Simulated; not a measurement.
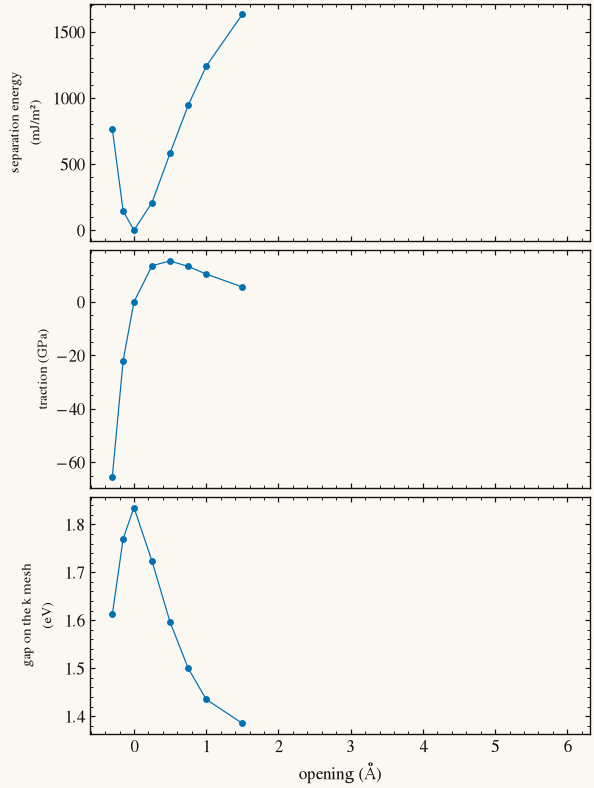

The picture above shows the separation energy, traction and gap on the k mesh against opening for BaTiO₃, space group Pm-3m (No. 221).

Starting cell:
```
CELL_PARAMETERS angstrom
0.00000 -4.01923 0.00000
0.00000 0.00000 -4.01928
12.05770 0.00000 0.00000
ATOMIC_POSITIONS crystal
Ba 0.00000 0.00000 0.91665
Ba 0.00000 0.00000 0.24998
Ba 0.00000 0.00000 0.58332
Ti 0.50000 0.50000 0.08332
Ti 0.50000 0.50000 0.41665
Ti 0.50000 0.50000 0.74998
O 0.50000 0.00000 0.08332
O 0.50000 0.00000 0.41665
O 0.50000 0.00000 0.74998
O 0.00000 0.50000 0.08332
O 0.00000 0.50000 0.41665
O 0.00000 0.50000 0.74998
O 0.50000 0.50000 0.24998
O 0.50000 0.50000 0.58332
O 0.50000 0.50000 0.91665
```

Computed with an electronic-structure code: rigid opening of a crystal across a plane by lengthening cell vector c along the normal, one cut a cell, unrelaxed, by plane-wave density functional theory with PAW datasets, free energies less that of the undisturbed cell; scalar-relativistic. Level: PBE, no spin polarisation.

- wave cutoff: 420 eV
- k mesh: 7×7×3
- occupations: Gaussian
- smearing width: 0.05 eV
- k shift: (0, 0, 0) (mesh steps)
- start: relaxed
- height of the cut: 0 (fraction of cell vector c)

The points at opening 2.00 Å, 3.00 Å, 4.50 Å and 6.00 Å are left out of the plot. What values does the calculation give there?

```tsv
opening (Å)	separation energy (mJ/m²)	traction (GPa)	gap on the k mesh (eV)
2.00	1834.5	2.81	1.412
3.00	1988.3	0.75	1.400
4.50	2042.8	0.17	1.307
6.00	2059.1	0.07	1.247
```

Note: odd k mesh can miss points on the zone edge.

Timing: 12 of the runs behind this (PBE single point; inputs of 15 atoms) took 18 to 39 s of wall time each (median 23 s), on 2 threads of Arm Neoverse V2. Launch command: `dft run input.yaml --threads 2 --pin off --max-ram 5120MiB --backend cpu --events-out ev --progress --plain --runs-dir out`. The hosts were shared, and the program was a development build.
